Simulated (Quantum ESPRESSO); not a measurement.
**SrO: projected density-of-states run (part 1 of 3)**

System: SrO (2 atoms in the cell).
Method: Kohn-Sham DFT of a periodic cell, BLYP with D3M, spin-orbit coupling, PseudoDojo 0.4 FR PBE standard, no spin polarisation (Quantum ESPRESSO 7.5).

The structure derives from an entry of the Crystallography Open Database.

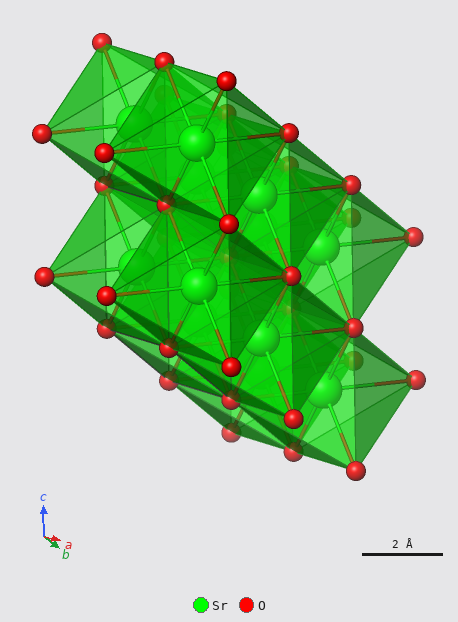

Fig. 1: The structure (polyhedral view of the reduced cell, repeated 2 × 2 × 2, seen slightly off an axis; polyhedra are completed across the faces of the cell). An atom can appear more than once, as a periodic image.

Input:
```
&CONTROL
  calculation = 'scf'
  prefix = 'pwscf'
  outdir = './tmp'
  pseudo_dir = './pseudo'
  tprnfor = .true.
  tstress = .true.
  disk_io = 'low'
/
&SYSTEM
  ibrav = 0
  celldm(1) = 8
  nat = 2
  ntyp = 2
  ecutwfc = 84
  nbnd = 28
  input_dft = 'blyp'
  occupations = 'smearing'
  smearing = 'fd'
  degauss = 0.01999163
  noncolin = .true.
  lspinorb = .true.
  vdw_corr = 'grimme-d3'
  dftd3_version = 5
/
&ELECTRONS
  conv_thr = 4d-10
  electron_maxstep = 120
  mixing_beta = 0.05
/
ATOMIC_SPECIES
Sr    87.6200 Sr.upf
O     15.9990 O.upf
CELL_PARAMETERS alat
 -0.0125683322391   0.5942385528345   0.6181471315475
  0.6039444224264   0.0002312552345   0.6053473078581
  0.6102750049438   0.5877693116626  -0.0060993272830
ATOMIC_POSITIONS crystal
Sr     0.5000000000    0.5000000000    0.5000000000
O      0.0000000000    0.0000000000    0.0000000000
K_POINTS automatic
5 5 5 0 0 0
```

File nscf.in:
```
&CONTROL
  calculation = 'nscf'
  prefix = 'pwscf'
  outdir = './tmp'
  pseudo_dir = './pseudo'
  disk_io = 'low'
/
&SYSTEM
  ibrav = 0
  celldm(1) = 8
  nat = 2
  ntyp = 2
  ecutwfc = 84
  nbnd = 28
  input_dft = 'blyp'
  occupations = 'tetrahedra_opt'
  noncolin = .true.
  lspinorb = .true.
  vdw_corr = 'grimme-d3'
  dftd3_version = 5
/
&ELECTRONS
  conv_thr = 1d-08
  electron_maxstep = 120
  mixing_beta = 0.05
  startingwfc = 'random'
/
ATOMIC_SPECIES
Sr    87.6200 Sr.upf
O     15.9990 O.upf
CELL_PARAMETERS alat
 -0.0125683322391   0.5942385528345   0.6181471315475
  0.6039444224264   0.0002312552345   0.6053473078581
  0.6102750049438   0.5877693116626  -0.0060993272830
ATOMIC_POSITIONS crystal
Sr     0.5000000000    0.5000000000    0.5000000000
O      0.0000000000    0.0000000000    0.0000000000
K_POINTS automatic
8 8 8 0 0 0
```

File projwfc.in:
```
&PROJWFC
  prefix = 'pwscf'
  outdir = './tmp'
  filpdos = 'p'
  Emin = -5
  Emax = 20
  DeltaE = 0.05
/
```

Run on 1 thread of Arm Neoverse V1, 24 GiB of memory available, shared host.

Run as:
```bash
OMP_NUM_THREADS=1 pw.x -in pw.in > pw.out
OMP_NUM_THREADS=1 pw.x -in nscf.in > nscf.out
OMP_NUM_THREADS=1 projwfc.x -in projwfc.in > projwfc.out
```

Log:
```
This program is part of the open-source Quantum ESPRESSO suite
     for quantum simulation of materials; please cite
         "P. Giannozzi et al., J. Phys.:Condens. Matter 21 395502 (2009);
         "P. Giannozzi et al., J. Phys.:Condens. Matter 29 465901 (2017);
         "P. Giannozzi et al., J. Chem. Phys. 152 154105 (2020);
          URL
     in publications or presentations arising from this work. More details at

     IMPORTANT: XC functional enforced from input :
     Exchange-correlation= BLYP
                           (   1   3   1   3   0   0   0)
     Any further DFT definition will be discarded
     Please, verify this is what you really want

     Message from routine setup:
     using ibrav=0 with symmetry is DISCOURAGED, use correct ibrav instead

     G-vector sticks info
     --------------------
     sticks:   dense  smooth     PW     G-vecs:    dense   smooth      PW
     Sum        1071    1071    313                23673    23673    3885

     Using Slab Decomposition

     bravais-lattice index     =            0
     lattice parameter (alat)  =       8.0000  a.u.
     unit-cell volume          =     228.1124 (a.u.)^3
     number of atoms/cell      =            2
     number of atomic types    =            2
     number of electrons       =        16.00
     number of Kohn-Sham states=           28
     kinetic-energy cutoff     =      84.0000  Ry
     charge density cutoff     =     336.0000  Ry
     scf convergence threshold =      4.0E-10
     mixing beta               =       0.0500
     number of iterations used =            8  plain     mixing
     Exchange-correlation= BLYP
                           (   1   3   1   3   0   0   0)
     Non magnetic calculation with spin-orbit

     celldm(1)=   8.000000  celldm(2)=   0.000000  celldm(3)=   0.000000
     celldm(4)=   0.000000  celldm(5)=   0.000000  celldm(6)=   0.000000

     crystal axes: (cart. coord. in units of alat)
               a(1) = (  -0.012568   0.594239   0.618147 )
               a(2) = (   0.603944   0.000231   0.605347 )
               a(3) = (   0.610275   0.587769  -0.006099 )

     reciprocal axes: (cart. coord. in units 2 pi/alat)
               b(1) = ( -0.798609  0.837453  0.796438 )
               b(2) = (  0.823627 -0.846545  0.830549 )
               b(3) = (  0.807075  0.855011 -0.805531 )

     PseudoPot. # 1 for Sr read from file:
     Sr.upf
     Pseudo is Norm-conserving + core correction, Zval = 10.0
     Generated using ONCVPSP code by D. R. Hamann
     Using radial grid of 1834 points, 10 beta functions with:
                l(1) =   0
                l(2) =   0
                l(3) =   1
                l(4) =   1
                l(5) =   1
                l(6) =   1
                l(7) =   2
                l(8) =   2
                l(9) =   2
               l(10) =   2

     PseudoPot. # 2 for O  read from file:
     O.upf
     Pseudo is Norm-conserving + core correction, Zval =  6.0
     Generated using ONCVPSP code by D. R. Hamann
     Using radial grid of  936 points,  8 beta functions with:
                l(1) =   0
                l(2) =   0
                l(3) =   1
                l(4) =   1
                l(5) =   1
                l(6) =   1
                l(7) =   2
                l(8) =   2

     atomic species   valence    mass     pseudopotential
     Sr               10.00    87.62000     Sr( 1.00)
     O                 6.00    15.99900     O ( 1.00)

      2 Sym. Ops., with inversion, found

   Cartesian axes

     site n.     atom                  positions (alat units)
         1        Sr     tau(   1) = (   0.6008255   0.5911196   0.6086976  )
         2        O      tau(   2) = (   0.0000000   0.0000000   0.0000000  )

     --------------------------------------------
     DFT-D3 Dispersion Correction (3-body terms):
     --------------------------------------------
       Reference C6 values for interpolation:

         atom   Coordination number   C6
         O          0.000            31.01
         O          0.993            25.63
         O          1.989            20.74
         Sr         0.000          6762.73
         Sr         0.980          4625.32
         Sr         1.914           983.49

       Values used:

         atom   Coordination number  R0_AB[au]  C6      C8
         Sr        18.442            4.230    983.49 221986.18
         O          5.813            2.345     20.74    418.58

         Molecular C6 ( Ry / a.u.^6 ) =      1251.89

     number of k points=    63  Fermi-Dirac smearing, width (Ry)=  0.0200
                       cart. coord. in units 2pi/alat
        k(    1) = (   0.0000000   0.0000000   0.0000000), wk =   0.0080000
        k(    2) = (   0.1614150   0.1710022  -0.1611062), wk =   0.0160000
        k(    3) = (   0.3228300   0.3420043  -0.3222125), wk =   0.0160000
        k(    4) = (   0.1647255  -0.1693091   0.1661098), wk =   0.0160000
        k(    5) = (   0.3261405   0.0016931   0.0050036), wk =   0.0160000
        k(    6) = (   0.4875555   0.1726953  -0.1561027), wk =   0.0160000
        k(    7) = (  -0.1581045  -0.5113134   0.4883223), wk =   0.0160000
        k(    8) = (   0.0033105  -0.3403112   0.3272161), wk =   0.0160000
        k(    9) = (   0.3294509  -0.3386181   0.3322196), wk =   0.0160000
        k(   10) = (   0.4908659  -0.1676160   0.1711134), wk =   0.0160000
        k(   11) = (   0.6522809   0.0033862   0.0100071), wk =   0.0160000
        k(   12) = (   0.0066209  -0.6806225   0.6544321), wk =   0.0160000
        k(   13) = (   0.1680359  -0.5096203   0.4933259), wk =   0.0160000
        k(   14) = (  -0.1597218   0.1674905   0.1592877), wk =   0.0160000
        k(   15) = (   0.0016932   0.3384927  -0.0018185), wk =   0.0160000
        k(   16) = (   0.1631081   0.5094949  -0.1629248), wk =   0.0160000
        k(   17) = (  -0.4825518  -0.1745138   0.4815002), wk =   0.0160000
        k(   18) = (  -0.3211368  -0.0035116   0.3203939), wk =   0.0160000
        k(   19) = (   0.0050036  -0.0018185   0.3253975), wk =   0.0160000
        k(   20) = (   0.1664186   0.1691836   0.1642913), wk =   0.0160000
        k(   21) = (   0.3278336   0.3401858   0.0031850), wk =   0.0160000
        k(   22) = (  -0.3178264  -0.3438229   0.6476100), wk =   0.0160000
        k(   23) = (  -0.1564114  -0.1728207   0.4865038), wk =   0.0160000
        k(   24) = (   0.1697291  -0.1711276   0.4915073), wk =   0.0160000
        k(   25) = (   0.3311441  -0.0001255   0.3304011), wk =   0.0160000
        k(   26) = (   0.4925591   0.1708767   0.1692948), wk =   0.0160000
        k(   27) = (  -0.1531009  -0.5131319   0.8137198), wk =   0.0160000
        k(   28) = (   0.0083141  -0.3421298   0.6526136), wk =   0.0160000
        k(   29) = (  -0.4891728   0.5061087  -0.1729319), wk =   0.0160000
        k(   30) = (  -0.3277578   0.6771108  -0.3340382), wk =   0.0160000
        k(   31) = (  -0.1663428   0.8481130  -0.4951444), wk =   0.0160000
        k(   32) = (  -0.8120028   0.1641043   0.1492806), wk =   0.0160000
        k(   33) = (  -0.6505878   0.3351065  -0.0118257), wk =   0.0160000
        k(   34) = (  -0.3244473   0.3367996  -0.0068221), wk =   0.0160000
        k(   35) = (  -0.1630323   0.5078018  -0.1679284), wk =   0.0160000
        k(   36) = (  -0.0016173   0.6788039  -0.3290346), wk =   0.0160000
        k(   37) = (  -0.6472773  -0.0052047   0.3153904), wk =   0.0160000
        k(   38) = (  -0.4858623   0.1657974   0.1542841), wk =   0.0160000
        k(   39) = (  -0.3194437   0.3349811   0.3185754), wk =   0.0160000
        k(   40) = (  -0.1580287   0.5059832   0.1574692), wk =   0.0160000
        k(   41) = (   0.0033863   0.6769854  -0.0036371), wk =   0.0160000
        k(   42) = (  -0.6422737  -0.0070233   0.6407879), wk =   0.0160000
        k(   43) = (  -0.4808587   0.1639789   0.4796816), wk =   0.0160000
        k(   44) = (  -0.1547182   0.1656720   0.4846852), wk =   0.0160000
        k(   45) = (   0.0066968   0.3366741   0.3235790), wk =   0.0160000
        k(   46) = (   0.1681118   0.5076763   0.1624727), wk =   0.0160000
        k(   47) = (  -0.4775482  -0.1763323   0.8068977), wk =   0.0160000
        k(   48) = (  -0.3161332  -0.0053302   0.6457914), wk =   0.0160000
        k(   49) = (   0.0100073  -0.0036371   0.6507950), wk =   0.0160000
        k(   50) = (   0.1714223   0.1673651   0.4896888), wk =   0.0160000
        k(   51) = (   0.3328372   0.3383672   0.3285825), wk =   0.0160000
        k(   52) = (  -0.3128227  -0.3456414   0.9730075), wk =   0.0160000
        k(   53) = (  -0.1514077  -0.1746393   0.8119013), wk =   0.0160000
        k(   54) = (  -0.6488946   0.6735992  -0.0136442), wk =   0.0160000
        k(   55) = (  -0.4874796   0.8446014  -0.1747505), wk =   0.0160000
        k(   56) = (  -0.3260646   1.0156035  -0.3358567), wk =   0.0160000
        k(   57) = (  -0.9717246   0.3315949   0.3085683), wk =   0.0160000
        k(   58) = (  -0.8103096   0.5025970   0.1474620), wk =   0.0160000
        k(   59) = (  -0.4841691   0.5042901   0.1524656), wk =   0.0160000
        k(   60) = (  -0.3227541   0.6752923  -0.0086407), wk =   0.0160000
        k(   61) = (  -0.1613392   0.8462945  -0.1697469), wk =   0.0160000
        k(   62) = (  -0.8069991   0.1622858   0.4746781), wk =   0.0160000
        k(   63) = (  -0.6455841   0.3332880   0.3135718), wk =   0.0160000

     Dense  grid:    23673 G-vectors     FFT dimensions: (  45,  40,  40)

     Initial potential from superposition of free atoms

     starting charge      15.9916, renormalised to      16.0000
     Starting wfcs are   18 randomized atomic wfcs +   10 random wfcs

     Self-consistent Calculation

     iteration #  1     ecut=    84.00 Ry     beta= 0.05
     Davidson diagonalization with overlap
     ethr =  1.00E-02,  avg # of iterations =  7.5

     total energy              =    -101.83184376 Ry
     estimated scf accuracy    <       0.66925558 Ry

     iteration #  2     ecut=    84.00 Ry     beta= 0.05
     Davidson diagonalization with overlap
     ethr =  4.18E-03,  avg # of iterations =  1.1

     total energy              =    -101.61777465 Ry
     estimated scf accuracy    <       0.48515349 Ry

     iteration #  3     ecut=    84.00 Ry     beta= 0.05
     Davidson diagonalization with overlap
     ethr =  3.03E-03,  avg # of iterations =  2.1

     total energy              =    -101.70971918 Ry
     estimated scf accuracy    <       0.02345372 Ry

     iteration #  4     ecut=    84.00 Ry     beta= 0.05
     Davidson diagonalization with overlap
     ethr =  1.47E-04,  avg # of iterations =  3.0

     total energy              =    -101.70249482 Ry
     estimated scf accuracy    <       0.05921693 Ry

     iteration #  5     ecut=    84.00 Ry     beta= 0.05
     Davidson diagonalization with overlap
     ethr =  1.47E-04,  avg # of iterations =  2.1

     total energy              =    -101.71167223 Ry
     estimated scf accuracy    <       0.00082497 Ry

     iteration #  6     ecut=    84.00 Ry     beta= 0.05
     Davidson diagonalization with overlap
     ethr =  5.16E-06,  avg # of iterations =  5.0

     total energy              =    -101.71181602 Ry
     estimated scf accuracy    <       0.00080827 Ry

     iteration #  7     ecut=    84.00 Ry     beta= 0.05
     Davidson diagonalization with overlap
     ethr =  5.05E-06,  avg # of iterations =  1.0

     total energy              =    -101.71147229 Ry
     estimated scf accuracy    <       0.00123688 Ry

     iteration #  8     ecut=    84.00 Ry     beta= 0.05
     Davidson diagonalization with overlap
     ethr =  5.05E-06,  avg # of iterations =  1.0

     total energy              =    -101.71144960 Ry
     estimated scf accuracy    <       0.00023564 Ry

     iteration #  9     ecut=    84.00 Ry     beta= 0.05
     Davidson diagonalization with overlap
     ethr =  1.47E-06,  avg # of iterations =  1.3

     total energy              =    -101.71148319 Ry
     estimated scf accuracy    <       0.00000773 Ry

     iteration # 10     ecut=    84.00 Ry     beta= 0.05
     Davidson diagonalization with overlap
     ethr =  4.83E-08,  avg # of iterations =  2.0

     total energy              =    -101.71146894 Ry
     estimated scf accuracy    <       0.00003718 Ry

     iteration # 11     ecut=    84.00 Ry     beta= 0.05
     Davidson diagonalization with overlap
     ethr =  4.83E-08,  avg # of iterations =  2.0

     total energy              =    -101.71147645 Ry
     estimated scf accuracy    <       0.00000077 Ry

     iteration # 12     ecut=    84.00 Ry     beta= 0.05
     Davidson diagonalization with overlap
     ethr =  4.81E-09,  avg # of iterations =  1.9

     total energy              =    -101.71147666 Ry
     estimated scf accuracy    <       0.00000006 Ry

     iteration # 13     ecut=    84.00 Ry     beta= 0.05
     Davidson diagonalization with overlap
     ethr =  3.95E-10,  avg # of iterations =  1.3

     total energy              =    -101.71147665 Ry
     estimated scf accuracy    <       0.00000004 Ry

     iteration # 14     ecut=    84.00 Ry     beta= 0.05
     Davidson diagonalization with overlap
     ethr =  2.25E-10,  avg # of iterations =  1.9

     total energy              =    -101.71147666 Ry
     estimated scf accuracy    <          5.5E-10 Ry

     iteration # 15     ecut=    84.00 Ry     beta= 0.05
     Davidson diagonalization with overlap
     ethr =  3.44E-12,  avg # of iterations =  1.9

     End of self-consistent calculation
```

Run time: the Quantum ESPRESSO run behind this (2 atoms in its input) needed 15 min on one thread of Arm Neoverse V1. The machine was shared with other jobs, which can slow a run.
